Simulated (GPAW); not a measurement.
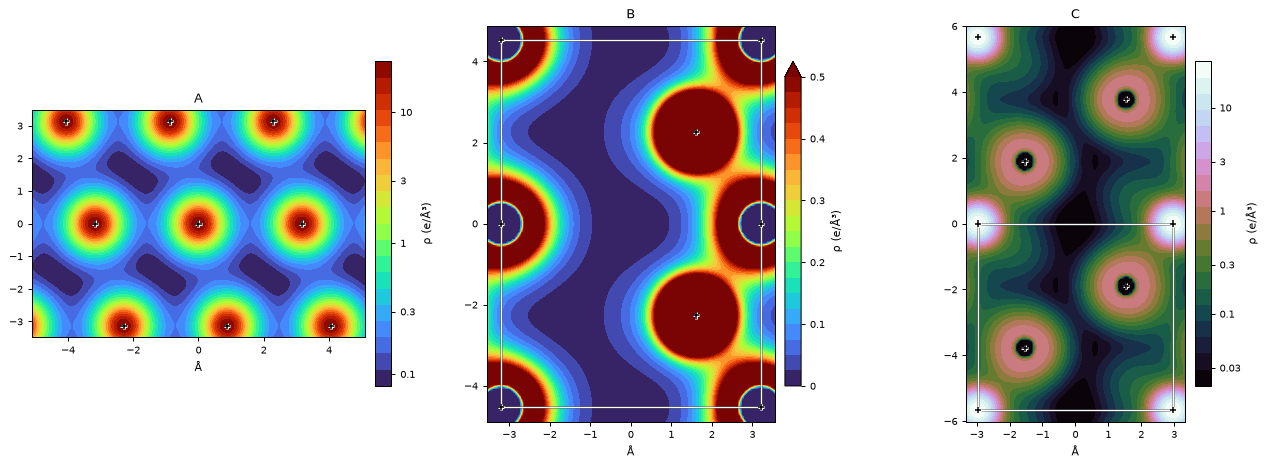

The valence pseudo-density of 3 systems, each on a plane through atoms (crosses mark nuclei in the plane).

All numbers below come from Kohn-Sham DFT of a periodic cell, PBEsol, PAW data sets made by gpaw-setup for the functional (GPAW).

System 1: CdTe, the (101) plane of the conventional cell. Space group F-43m.

```
CELL_PARAMETERS angstrom
6.41000 0.00000 0.00000
0.00000 0.00000 -6.41000
0.00000 6.41000 0.00000
ATOMIC_POSITIONS crystal
Te 0.25000 0.75000 0.25000
Te 0.75000 0.75000 0.75000
Te 0.75000 0.25000 0.25000
Te 0.25000 0.25000 0.75000
Cd 0.50000 0.50000 0.00000
Cd 0.00000 0.50000 0.50000
Cd 0.00000 0.00000 0.00000
Cd 0.50000 0.00000 0.50000
```

System 2: VS₂, the (110) plane of the conventional cell. Space group P-3m1; a cell that goes back to a database of computed crystals (as listed there, or changed since), not necessarily the ambient phase; computed pressure about −5 GPa in this cell; spin-polarised.

```cif
data_structure
_symmetry_space_group_name_H-M 'P 1'
_symmetry_Int_Tables_number 1
_cell_length_a 3.2697
_cell_length_b 3.2697
_cell_length_c 5.9331
_cell_angle_alpha 90.000
_cell_angle_beta 90.000
_cell_angle_gamma 120.000
_cell_volume 54.93
loop_
_atom_site_label
_atom_site_type_symbol
_atom_site_fract_x
_atom_site_fract_y
_atom_site_fract_z
_atom_site_occupancy
V1 V 0.00000 0.00000 0.00000 1
S1 S 0.33333 0.66667 0.23938 1
S2 S 0.66667 0.33333 0.76062 1
```

System 3: Sn, the (110) plane of the conventional cell. Space group C2/m; a cell that goes back to a database of computed crystals (as listed there, or changed since), not necessarily the ambient phase.

```yaml
crystal:
  lattice:
    - [3.44813, 0.05033, 0.05210]
    - [0.00239, 3.89764, -3.89914]
    - [-1.67448, 1.90607, 1.90676]
  atoms:
    - { symbol: Sn, position: [0.00000, 0.00000, 0.00000] }
    - { symbol: Sn, position: [0.50000, 0.50000, 0.00000] }
```

> Which map belongs to which system?

Panel A is system 3, Sn: the plane holds Sn. Sn–Sn (3.17 Å): ρ at the midpoint is about 0.19 e/Å³. Panel B is system 1, CdTe: the plane holds Te and Cd. Cd–Te (2.78 Å): ρ at the midpoint is about 0.37 e/Å³. Panel C is system 2, VS₂: the plane holds V and S. V–S (2.36 Å): ρ is about 0.52 e/Å³ halfway.

Run times: 3 timed runs behind this took 8 s to 7.9 min of wall time each, on one thread of various AMD EPYC and Arm Neoverse processors. For example: PBEsol cell relaxation, 7.9 min. The hosts were shared with other jobs, which can slow a run.
